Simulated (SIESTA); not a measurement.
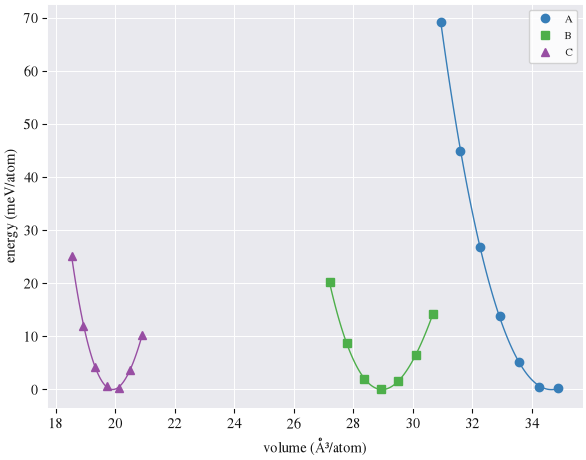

The plot gives the computed energy against volume, with one curve for each compound, for CdSe, CdTe and ZnS (all in space group F-43m (No. 216)). The labels are replaced by letters.

Computed with SIESTA 5.4.2: DFT in numerical atomic orbitals with pseudopotentials, no spin polarisation; energies at scaled volumes of the given cell, shape and fractions fixed, counted from the fit's minimum, third-order Birch-Murnaghan fit. Level: PBE with D4.

```json
{"setting": "occupations", "value": "Fermi–Dirac"}
{"setting": "smearing width", "value": "0.05 eV"}
{"setting": "potentials", "value": "PseudoDojo 0.4 standard NC"}
```

Which letter stands for which compound?

A: CdTe; B: CdSe; C: ZnS.

Caveats: short basis over semicore shells (ZnS); valence orbitals made in semicore potential (ZnS).

Time and hardware: 3 timed runs behind this (PBE+D4 equation of state; inputs of 2 atoms) took 95 s to 2.9 min of wall time each, on one thread of Arm Neoverse V1 or Arm Neoverse V2. The hosts were shared with other jobs, which can slow a run.
